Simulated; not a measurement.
# Geometry relaxation of SnO (part 1 of 3)

The run: geometry relaxation of SnO (P4/nmm, 8 atoms in the cell). Method and program: DFT, PBE, dispersion d3bj, plane waves, PAW.

The structure derives from a Materials Project entry. The run did not end well. Figures and captions count atoms from 1; the log counts them from 0 in places.

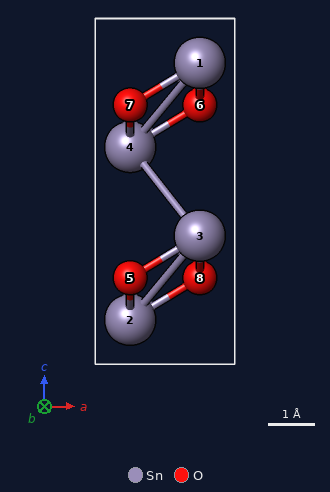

Fig. 1: The starting structure (ball-and-stick view of the cell of the calculation, along the b axis; atoms are numbered from 1 in the order of the input).

## What the run reported

| quantity | value |
| --- | --- |
| outcome | stopped at the time limit |
| space group (tolerance 0.01 Å) | P4/nmm (129) |
| final cell | a = 3.821 Å, b = 3.821 Å, c = 9.158 Å, α = 90.00°, β = 90.00°, γ = 90.00° |
| hardware | 2 threads of Intel Xeon @ 2.70GHz, 189 GiB of memory available, shared host |
| wall time | 3.2 min (CPU time 6.2 min) |
| peak memory | 0.68 GiB |

## What went wrong

The input was spoiled on purpose: a lattice far too small (`crystal.lattice`). The atoms are squeezed together and the pressure is enormous. The run was cut off by its time limit, so the output is incomplete.

## Input
```yaml
crystal:
  lattice:
    - [2.17048674, -2.17049081, 0.0]
    - [2.17048674, 2.17049081, 0.0]
    - [0.0, 0.0, 7.62168162]
  atoms:
    - { symbol: Sn, position: [0.750012754, 0.249987246, 0.8716247651] }
    - { symbol: Sn, position: [0.249987246, 0.750012754, 0.1283752349] }
    - { symbol: Sn, position: [0.749987246, 0.250012754, 0.3716247651] }
    - { symbol: Sn, position: [0.250012754, 0.749987246, 0.6283752349] }
    - { symbol: O, position: [0.2500012385, 0.2499987615, 0.25] }
    - { symbol: O, position: [0.7499987615, 0.7500012385, 0.75] }
    - { symbol: O, position: [0.2499987615, 0.2500012385, 0.75] }
    - { symbol: O, position: [0.7500012385, 0.7499987615, 0.25] }
basis:
  ecutwfc: 420
kpoints:
  mp_grid: { grid: [10, 10, 4] }
hamiltonian:
  xc: pbe
  dispersion: d3bj
scf:
  occupations: { method: gaussian, width: 0.1 }
  max_iter: 60
output:
  forces: true
  eigenvalues: true
  stress: true
relax:
  adjacent_minimum: "off"
  f_tol: 0.01
  max_steps: 80
  cell: { stress_tol: 0.05 }
```

Command:
```bash
dft run input.yaml --threads 2 --pin off --max-ram 5120MiB --backend cpu --events-out ev --progress --plain --runs-dir out
```

## What the program printed
```
Warning: at least one further symmetry operation maps every atom of the structure, as the run holds it, onto an atom to within 2.55e-5 (fractional), and is not used: no operation is sought that the atoms, as the run holds them, miss by more than 2.00e-5, twice crystal.symmetry.tolerance (1.0e-5). The run uses 8 unitary operations. The run imposes no operation that its atoms and lattice do not hold. Figures that only the operations left out would make equal are not made equal, and some can differ by far more than the structure misses those operations by: interpolated phonon frequencies and what the tetrahedron methods give by atom among them (crystal.symmetry.tolerance lists what is known). If the more symmetric structure is meant (of a frozen-density pass: in the run whose state it reads), write the positions to more decimals or symmetrise them. If the atoms are displaced on purpose, the operation is rightly left out
The last accepted step is kept in [file] (removed where the run ends without a failure and the disk answers)
Engine: dft, x86_64-unknown-linux-gnu
Pseudopotentials: kind: paw
Pseudopotential: Sn, paw, valence charge 14, recommended cutoff 420 eV (normal), Sn.paw
Pseudopotential: O, paw, valence charge 6, recommended cutoff 420 eV (normal), O.paw
Functional definition: PBE
  parameter kappa = 0.804
  parameter beta = 0.06672455060314922
  exchange = pbe_x(kappa = kappa, mu = beta*pi^2/3)
  correlation = pbe_c(beta = beta)
Crystal: 8 atoms, lattice volume = 71.812 Å³
Basis set: ecut = 420 eV, 1417 PW (Γ), exchange–correlation on 48×48×108 points (8 copies of the dense FFT grid, shifted against one another)
Bands: 48, of which v1, the nominal top of the filled ones, is band 40 counted from 1 (39 counted from 0)
Symmetry: 8 space group operations
Space group: Cmce (ITA 64), of the structure as read, at distance tolerance 4.2e-5 Å
k-points: 93 of 400
Non-local potential: Sn, projectors of the file, l = 0: 2, l = 1: 2, l = 2: 2, l = 3: 2
Non-local potential: O, projectors of the file, l = 0: 2, l = 1: 2, l = 2: 1
PAW form: soft (Blöchl's): semilocal exchange-correlation on the pseudo side does not see the compensation charge
PAW one-centre angular grid: Sn, 590 points (default); XC on 64 Gauss nodes
PAW one-centre angular grid: O, 110 points (default); XC on 64 Gauss nodes
Initial density: superposition of atomic densities (neutral atoms: chi_scale 0, normalization atom), corrected by the library's trained network
Initial wavefunctions: pseudopotential atomic-orbital guess
Functional: x = pbe(κ = 0.804, μ = 0.2195149727645171), c = pbe(β = 0.06672455060314922)
SCF iter   1: F=—  HF=-26337.394886 eV  |F-HF|=—  |Δ(HF+E_count)|=         —  Δρ=1.98e-2  dr2=4.32e-1  ethr=1.77e-3  ⟨swp⟩=8.2  Hψ=23587  notcnv=0  defer=2
preconditioner: auto → Kerker (q_TF=auto, 2.778 Å⁻¹)  [metal: Δε(μ)=0.087 eV  Ē_g=22.924 eV  σ=0.100 eV  W_gap=0.42  n_scr=26 (ndim 8)  ℏωp=39.2 eV  f_vac=0.000  D(μ)=0.82/eV (n_scr^D=2)]
SCF iter   2: F=—  HF=-26337.314466 eV  |F-HF|=—  |Δ(HF+E_count)|=   8.04e-2  Δρ=1.19e-2  dr2=1.86e-1  ethr=5.40e-4  ⟨swp⟩=2.1  Hψ=5861  notcnv=0  defer=216
SCF iter   3: F=—  HF=-26337.257584 eV  |F-HF|=—  |Δ(HF+E_count)|=   5.69e-2  Δρ=3.57e-3  dr2=1.90e-2  ethr=2.33e-4  ⟨swp⟩=2.8  Hψ=8199  notcnv=0  defer=215
SCF iter   4: F=—  HF=-26337.250961 eV  |F-HF|=—  |Δ(HF+E_count)|=   6.62e-3  Δρ=1.10e-3  dr2=1.01e-3  ethr=2.38e-5  ⟨swp⟩=3.0  Hψ=8907  notcnv=0  defer=208
SCF iter   5: F=—  HF=-26337.250667 eV  |F-HF|=—  |Δ(HF+E_count)|=   2.94e-4  Δρ=2.81e-4  dr2=4.31e-5  ethr=1.26e-6  ⟨swp⟩=2.0  Hψ=7871  notcnv=0  defer=208
SCF iter   6: F=—  HF=-26337.250869 eV  |F-HF|=—  |Δ(HF+E_count)|=   2.01e-4  Δρ=9.96e-5  dr2=6.58e-6  ethr=5.39e-8  ⟨swp⟩=2.2  Hψ=8142  notcnv=0  defer=208
SCF iter   7: F=—  HF=-26337.250868 eV  |F-HF|=—  |Δ(HF+E_count)|=   4.67e-7  Δρ=2.85e-5  dr2=4.69e-7  ethr=8.22e-9  ⟨swp⟩=2.9  Hψ=8743  notcnv=0  defer=208
SCF iter   8: F=-26337.250868 eV  HF=-26337.250868 eV  |F-HF|=2.62e-8  |Δ(HF+E_count)|=   8.72e-8  Δρ=7.94e-6  dr2=2.91e-8  ethr=1.25e-10  ⟨swp⟩=13.3  Hψ=23258  notcnv=0
SCF 1 converged in 8 iterations: F = -26337.250868 eV  dr2 = 2.91e-8
  greatest PAW one-centre occupation: 0.998 electrons in one spin orbital (limit 2), on the Sn atom at site 1 (counted from 0), in its partial waves of l = 2
relax step   1: F+E_penalty+E_count = -26337.25086826 eV  Δ(F+E_penalty+E_count) = +0.000e0 eV  max|allowed force component| = 2.111e1 eV/Å  Δτ_max = 0.0000 Å  P = +274.030 GPa  Ω = 71.812 Å³  (8 SCF iters, dr2 threshold 1.00e-7 eV, accepted)
Crystal: 8 atoms, lattice volume = 81.700 Å³
Basis set: ecut = 420 eV, 1579 PW (Γ), exchange–correlation on 48×48×108 points (8 copies of the dense FFT grid, shifted against one another)
Initial density: handed on by an earlier stage of this run
Initial wavefunctions: those handed on with the density
iter 1 solved again at ethr=1.81e-3 eV; its pass at ethr=3.10e-3 eV (dr2=1.45e0 eV) is discarded
SCF iter   1: F=—  HF=-26355.172908 eV  |F-HF|=—  |Δ(HF+E_count)|=         —  Δρ=5.52e-2  dr2=1.45e0  ethr=1.81e-3  ⟨swp⟩=1.1  Hψ=26408  notcnv=0
preconditioner: auto → Kerker (q_TF=auto, 2.719 Å⁻¹)  [metal: Δε(μ)=0.001 eV  Ē_g=21.468 eV  σ=0.100 eV  W_gap=0.01  n_scr=26 (ndim 8)  ℏωp=36.7 eV  f_vac=0.000  D(μ)=1.51/eV (n_scr^D=4)]
SCF iter   2: F=—  HF=-26354.775046 eV  |F-HF|=—  |Δ(HF+E_count)|=   3.98e-1  Δρ=1.76e-2  dr2=1.67e-1  ethr=1.81e-3  ⟨swp⟩=2.1  Hψ=6750  notcnv=0
SCF iter   3: F=—  HF=-26354.756826 eV  |F-HF|=—  |Δ(HF+E_count)|=   1.82e-2  Δρ=6.63e-3  dr2=4.49e-2  ethr=2.09e-4  ⟨swp⟩=2.6  Hψ=8529  notcnv=0  defer=151
SCF iter   4: F=—  HF=-26354.750693 eV  |F-HF|=—  |Δ(HF+E_count)|=   6.13e-3  Δρ=1.43e-3  dr2=4.04e-3  ethr=5.62e-5  ⟨swp⟩=2.4  Hψ=5884  notcnv=0  defer=151
SCF iter   5: F=—  HF=-26354.749806 eV  |F-HF|=—  |Δ(HF+E_count)|=   8.87e-4  Δρ=4.72e-4  dr2=2.22e-4  ethr=5.06e-6  ⟨swp⟩=2.3  Hψ=7293  notcnv=0  defer=151
SCF iter   6: F=—  HF=-26354.749724 eV  |F-HF|=—  |Δ(HF+E_count)|=   8.13e-5  Δρ=1.41e-4  dr2=1.53e-5  ethr=2.77e-7  ⟨swp⟩=2.0  Hψ=7889  notcnv=0  defer=151
SCF iter   7: F=-26354.749720 eV  HF=-26354.749721 eV  |F-HF|=2.43e-7  |Δ(HF+E_count)|=   3.63e-6  Δρ=3.43e-5  dr2=7.71e-7  ethr=1.00e-9  ⟨swp⟩=9.6  Hψ=23301  notcnv=0
SCF 2 converged in 7 iterations: F = -26354.749720 eV  dr2 = 7.71e-7
  greatest PAW one-centre occupation: 0.996 electrons in one spin orbital (limit 2), on the Sn atom at site 3 (counted from 0), in its partial waves of l = 2
relax step   2: F+E_penalty+E_count = -26354.74972049 eV  Δ(F+E_penalty+E_count) = -1.750e1 eV  max|allowed force component| = 9.177e0 eV/Å  Δτ_max = 0.0858 Å  P = +137.244 GPa  Ω = 81.700 Å³  energy of the carried Pulay correction = -8.591e-2 eV  (7 SCF iters, dr2 threshold 8.00e-7 eV, accepted)
Crystal: 8 atoms, lattice volume = 91.928 Å³
Basis set: ecut = 420 eV, 1811 PW (Γ), exchange–correlation on 48×48×108 points (8 copies of the dense FFT grid, shifted against one another)
iter 1 solved again at ethr=7.10e-4 eV; its pass at ethr=3.10e-3 eV (dr2=5.68e-1 eV) is discarded
SCF iter   1: F=—  HF=-26362.110354 eV  |F-HF|=—  |Δ(HF+E_count)|=         —  Δρ=3.10e-2  dr2=5.75e-1  ethr=7.10e-4  ⟨swp⟩=1.1  Hψ=24791  notcnv=0
preconditioner: auto → Kerker (q_TF=auto, 2.666 Å⁻¹)  [metal: Δε(μ)=0.031 eV  Ē_g=20.343 eV  σ=0.100 eV  W_gap=0.17  n_scr=30 (ndim 8)  ℏωp=34.6 eV  f_vac=0.000  D(μ)=1.63/eV (n_scr^D=4)]
SCF iter   2: F=—  HF=-26361.964408 eV  |F-HF|=—  |Δ(HF+E_count)|=   1.46e-1  Δρ=9.59e-3  dr2=9.82e-2  ethr=7.10e-4  ⟨swp⟩=2.0  Hψ=6641  notcnv=0
SCF iter   3: F=—  HF=-26361.954175 eV  |F-HF|=—  |Δ(HF+E_count)|=   1.02e-2  Δρ=4.85e-3  dr2=4.28e-2  ethr=1.23e-4  ⟨swp⟩=1.1  Hψ=5205  notcnv=0
SCF iter   4: F=—  HF=-26361.945233 eV  |F-HF|=—  |Δ(HF+E_count)|=   8.94e-3  Δρ=9.72e-4  dr2=1.76e-3  ethr=5.35e-5  ⟨swp⟩=2.8  Hψ=8031  notcnv=0
SCF iter   5: F=—  HF=-26361.945000 eV  |F-HF|=—  |Δ(HF+E_count)|=   2.32e-4  Δρ=4.37e-4  dr2=1.32e-4  ethr=2.20e-6  ⟨swp⟩=2.4  Hψ=7843  notcnv=0
SCF iter   6: F=—  HF=-26361.944707 eV  |F-HF|=—  |Δ(HF+E_count)|=   2.94e-4  Δρ=8.98e-5  dr2=7.68e-6  ethr=1.65e-7  ⟨swp⟩=2.0  Hψ=7715  notcnv=0  defer=2
SCF iter   7: F=-26361.944708 eV  HF=-26361.944708 eV  |F-HF|=5.24e-9  |Δ(HF+E_count)|=   9.96e-7  Δρ=1.87e-5  dr2=2.89e-7  ethr=1.00e-9  ⟨swp⟩=8.4  Hψ=22055  notcnv=0
SCF 3 converged in 7 iterations: F = -26361.944708 eV  dr2 = 2.89e-7
  greatest PAW one-centre occupation: 0.994 electrons in one spin orbital (limit 2), on the Sn atom at site 3 (counted from 0), in its partial waves of l = 2
relax step   3: F+E_penalty+E_count = -26361.94470786 eV  Δ(F+E_penalty+E_count) = -7.195e0 eV  max|allowed force component| = 3.884e0 eV/Å  Δτ_max = 0.0348 Å  P = +69.413 GPa  Ω = 91.928 Å³  energy of the carried Pulay correction = -1.639e-1 eV  (7 SCF iters, dr2 threshold 8.00e-7 eV, accepted)
Crystal: 8 atoms, lattice volume = 103.247 Å³
Basis set: ecut = 420 eV, 2017 PW (Γ), exchange–correlation on 48×48×108 points (8 copies of the dense FFT grid, shifted against one another)
iter 1 solved again at ethr=4.57e-4 eV; its pass at ethr=3.10e-3 eV (dr2=3.65e-1 eV) is discarded
SCF iter   1: F=—  HF=-26365.419295 eV  |F-HF|=—  |Δ(HF+E_count)|=         —  Δρ=2.22e-2  dr2=3.71e-1  ethr=4.57e-4  ⟨swp⟩=1.0  Hψ=24803  notcnv=0
preconditioner: auto → Resta (q_TF=auto, 2.615 Å⁻¹)  ε∞=3.8  [insulator: Δε(μ)=0.135 eV  Ē_g=19.471 eV  σ=0.100 eV  W_gap=0.66  n_scr=30 (ndim 8)  ℏωp=32.7 eV  f_vac=0.002  D(μ)=0.31/eV (n_scr^D=0)  ε∞_Penn≈3.8]
SCF iter   2: F=—  HF=-26365.324757 eV  |F-HF|=—  |Δ(HF+E_count)|=   9.45e-2  Δρ=8.18e-3  dr2=6.65e-2  ethr=4.57e-4  ⟨swp⟩=2.0  Hψ=6540  notcnv=0
SCF iter   3: F=—  HF=-26365.312443 eV  |F-HF|=—  |Δ(HF+E_count)|=   1.23e-2  Δρ=2.08e-3  dr2=5.74e-3  ethr=8.31e-5  ⟨swp⟩=2.2  Hψ=7411  notcnv=0
SCF iter   4: F=—  HF=-26365.312910 eV  |F-HF|=—  |Δ(HF+E_count)|=   4.67e-4  Δρ=4.25e-4  dr2=1.37e-4  ethr=7.18e-6  ⟨swp⟩=2.6  Hψ=8063  notcnv=0
SCF iter   5: F=—  HF=-26365.312332 eV  |F-HF|=—  |Δ(HF+E_count)|=   5.79e-4  Δρ=1.09e-4  dr2=1.13e-5  ethr=1.71e-7  ⟨swp⟩=2.0  Hψ=8182  notcnv=0
SCF iter   6: F=—  HF=-26365.312333 eV  |F-HF|=—  |Δ(HF+E_count)|=   1.20e-6  Δρ=3.17e-5  dr2=9.07e-7  ethr=1.41e-8  ⟨swp⟩=2.0  Hψ=8162  notcnv=0
SCF iter   7: F=-26365.312334 eV  HF=-26365.312334 eV  |F-HF|=8.60e-9  |Δ(HF+E_count)|=   8.73e-7  Δρ=6.39e-6  dr2=3.89e-8  ethr=1.00e-9  ⟨swp⟩=6.9  Hψ=17500  notcnv=0
SCF 4 converged in 7 iterations: F = -26365.312334 eV  dr2 = 3.89e-8
relax step   4: F+E_penalty+E_count = -26365.31233396 eV  Δ(F+E_penalty+E_count) = -3.368e0 eV  max|allowed force component| = 1.329e0 eV/Å  Δτ_max = 0.0037 Å  P = +28.124 GPa  Ω = 103.247 Å³  energy of the carried Pulay correction = -2.399e-1 eV  (7 SCF iters, dr2 threshold 8.00e-7 eV, accepted)
Crystal: 8 atoms, lattice volume = 114.928 Å³
Basis set: ecut = 420 eV, 2221 PW (Γ), exchange–correlation on 48×48×108 points (8 copies of the dense FFT grid, shifted against one another)
iter 1 solved again at ethr=2.51e-4 eV; its pass at ethr=3.10e-3 eV (dr2=2.01e-1 eV) is discarded
SCF iter   1: F=—  HF=-26366.228881 eV  |F-HF|=—  |Δ(HF+E_count)|=         —  Δρ=1.56e-2  dr2=2.04e-1  ethr=2.51e-4  ⟨swp⟩=1.0  Hψ=25026  notcnv=0
preconditioner: auto → Kerker (q_TF=auto, 2.568 Å⁻¹)  [metal: Δε(μ)=0.049 eV  Ē_g=18.941 eV  σ=0.100 eV  W_gap=0.27  n_scr=38 (ndim 8)  ℏωp=31.0 eV  f_vac=0.002  D(μ)=0.99/eV (n_scr^D=2)]
SCF iter   2: F=—  HF=-26366.180410 eV  |F-HF|=—  |Δ(HF+E_count)|=   4.85e-2  Δρ=6.01e-3  dr2=5.77e-2  ethr=2.51e-4  ⟨swp⟩=2.0  Hψ=6563  notcnv=0
SCF iter   3: F=—  HF=-26366.172172 eV  |F-HF|=—  |Δ(HF+E_count)|=   8.24e-3  Δρ=2.82e-3  dr2=2.00e-2  ethr=7.21e-5  ⟨swp⟩=1.0  Hψ=4466  notcnv=0
SCF iter   4: F=—  HF=-26366.168625 eV  |F-HF|=—  |Δ(HF+E_count)|=   3.55e-3  Δρ=9.07e-4  dr2=1.62e-3  ethr=2.49e-5  ⟨swp⟩=2.4  Hψ=7332  notcnv=0
SCF iter   5: F=—  HF=-26366.168374 eV  |F-HF|=—  |Δ(HF+E_count)|=   2.51e-4  Δρ=1.93e-4  dr2=7.21e-5  ethr=2.03e-6  ⟨swp⟩=2.3  Hψ=6172  notcnv=0
SCF iter   6: F=—  HF=-26366.167778 eV  |F-HF|=—  |Δ(HF+E_count)|=   5.96e-4  Δρ=8.13e-5  dr2=9.62e-6  ethr=9.01e-8  ⟨swp⟩=2.7  Hψ=7858  notcnv=0
SCF iter   7: F=—  HF=-26366.167780 eV  |F-HF|=—  |Δ(HF+E_count)|=   2.06e-6  Δρ=2.34e-5  dr2=8.15e-7  ethr=1.00e-9  ⟨swp⟩=6.2  Hψ=23754  notcnv=0
SCF iter   8: F=-26366.167780 eV  HF=-26366.167780 eV  |F-HF|=5.72e-9  |Δ(HF+E_count)|=   4.48e-8  Δρ=6.15e-6  dr2=4.30e-8  ethr=1.00e-9  ⟨swp⟩=5.6  Hψ=16027  notcnv=0
SCF 5 converged in 8 iterations: F = -26366.167780 eV  dr2 = 4.30e-8
  greatest PAW one-centre occupation: 0.995 electrons in one spin orbital (limit 2), on the Sn atom at site 1 (counted from 0), in its partial waves of l = 2
relax step   5: F+E_penalty+E_count = -26366.16778034 eV  Δ(F+E_penalty+E_count) = -8.554e-1 eV  max|allowed force component| = 9.606e-1 eV/Å  Δτ_max = 0.0420 Å  P = +3.943 GPa  Ω = 114.928 Å³  energy of the carried Pulay correction = -3.089e-1 eV  (8 SCF iters, dr2 threshold 8.00e-7 eV, accepted)
Crystal: 8 atoms, lattice volume = 116.398 Å³
Basis set: ecut = 420 eV, 2237 PW (Γ), exchange–correlation on 48×48×108 points (8 copies of the dense FFT grid, shifted against one another)
iter 1 solved again at ethr=9.86e-5 eV; its pass at ethr=3.10e-3 eV (dr2=7.88e-2 eV) is discarded
```
